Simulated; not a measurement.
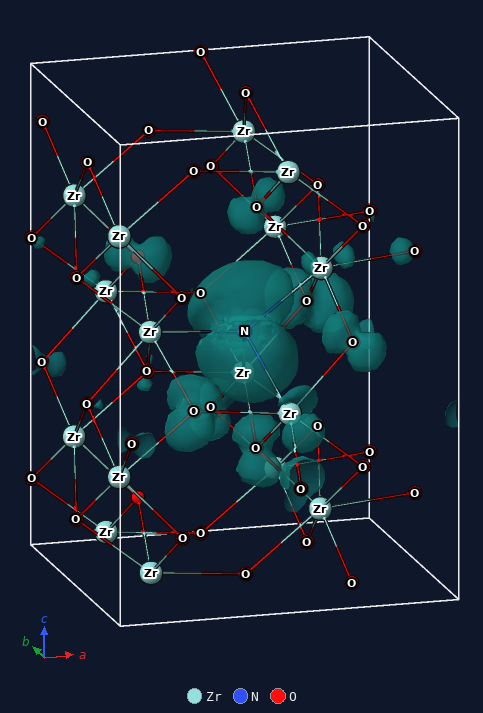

Figure 1: N on an oxygen site in ZrO2 (48-site supercell, relaxed). Density of the Kohn–Sham states between +0.14 and +0.28 eV from the Fermi level (set midway between the highest filled and lowest empty level), scaled to one electron: teal surface at 0.01 1/Å³, in the supercell (defect at the centre) seen slightly off an axis.

Host space group Pnma; k mesh 2×2×1, Gaussian smearing of 0.05 eV; spin-polarised. The host cell comes from a database of computed structures, not from a measurement. Periodic copies of the defect are only 6.9 Å apart, so its states may overlap. The defect started at one place with small seeded moments; other sites and spin states weren't tried.

The calculation used an electronic-structure code, DFT PBE, scalar-relativistic, plane waves, PAW.

In a PAW calculation such maps are meaningful between the atoms, not at the nuclei.

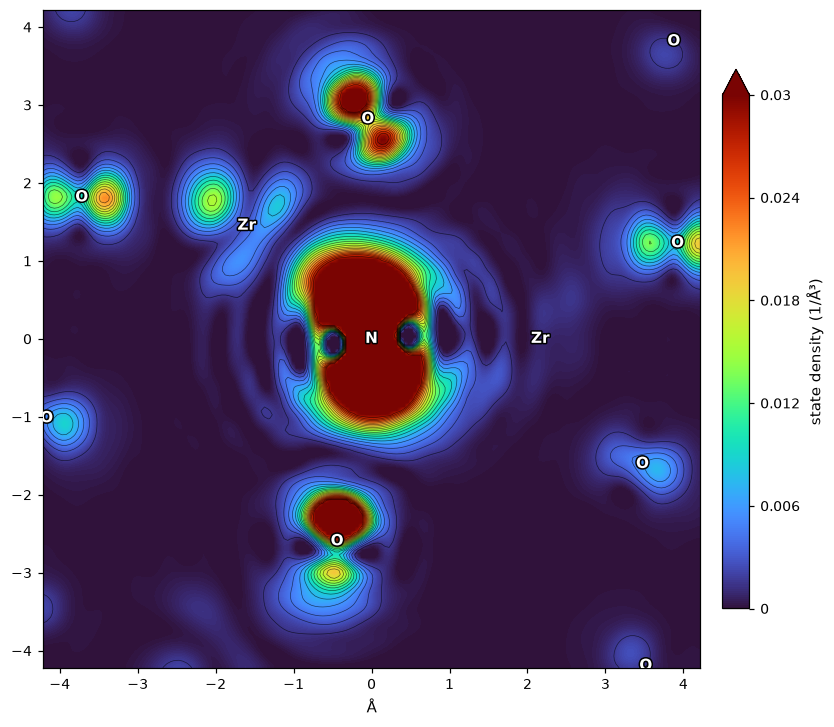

Also shown: a map on a plane through the defect site (centre) and two of its neighbours; periodic copies of the defect may show near the edges.

Question: Describe this state.

Answer: The state is localised: about 90 % of it stands above the even share that like atoms far from the site hold, and about 85 % lies on the 13 atoms within 3.0 Å of the site, out of 48. The largest shares are on the N atom at the site (50 %), one O atom 2.5 Å from the site (10 %) and one O atom 2.7 Å from the site (under 10 %). Shares are sums over atomic cells sized by the Bader volumes. Projected on a minimal set of atomic orbitals, a measure other than the cells, its character is N 2p (50 %), O 2p (35 %) and Zr 4d (10 %). The window holds 1 spin-orbital, empty, all of one spin. The perfect supercell's gap on this k mesh is 4.2 eV (semilocal functionals narrow gaps, and a coarse mesh can miss the band edges).

Run times: 40 s (state densities), 4.8 s (perfect supercell) and 100 s (neutral defect), on 4 threads of Intel(R) Xeon(R) 6975P-C (Granite Rapids), with other jobs on the host.
